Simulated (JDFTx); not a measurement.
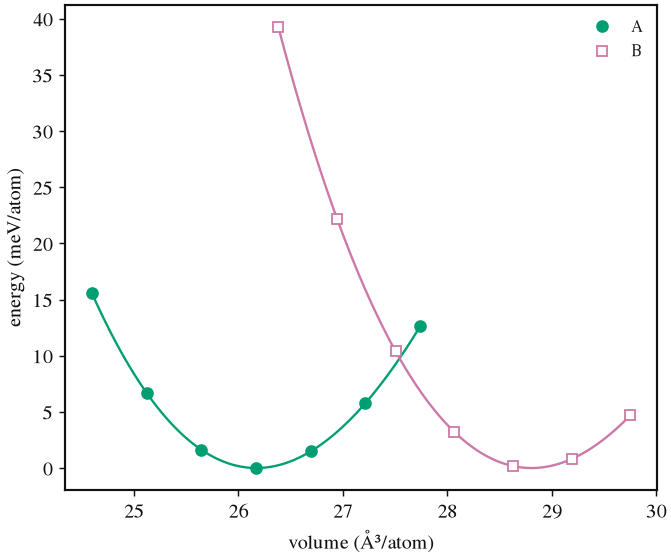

The figure compares two calculations of the energy against volume, each curve from its own zero. The first is for MgSe, space group F-43m (No. 216).

The cell holds 2 atoms.

Computed with JDFTx 1.7.0 (patched build): plane-wave DFT, no spin polarisation; energies at scaled volumes of the given cell, shape and fractions fixed, counted from the fit's minimum, third-order Birch-Murnaghan fit. Level: PBEsol.

- k mesh: 8×8×8
- occupations: Fermi–Dirac
- smearing width: 0.05 eV
- potentials: PseudoDojo SR PBEsol 0.4.1 standard
- wave cutoff: 1170 eV
- density cutoff: 9361 eV

In the second, Mg is replaced by Hg on all its sites, which gives HgSe in the same structure.

Question: Which of A and B is the second calculation, and what did the change do?

Answer: B. The equilibrium volume rises from 26.17 to 28.80 Å³/atom (+10 %) and the bulk modulus rises from 47.5 to 51.7 GPa (+8.8 %).

For HgSe, limits of the calculation: spin-orbit coupling left out, heavy elements.

V0 and the bulk modulus come from third-order Birch–Murnaghan fits.
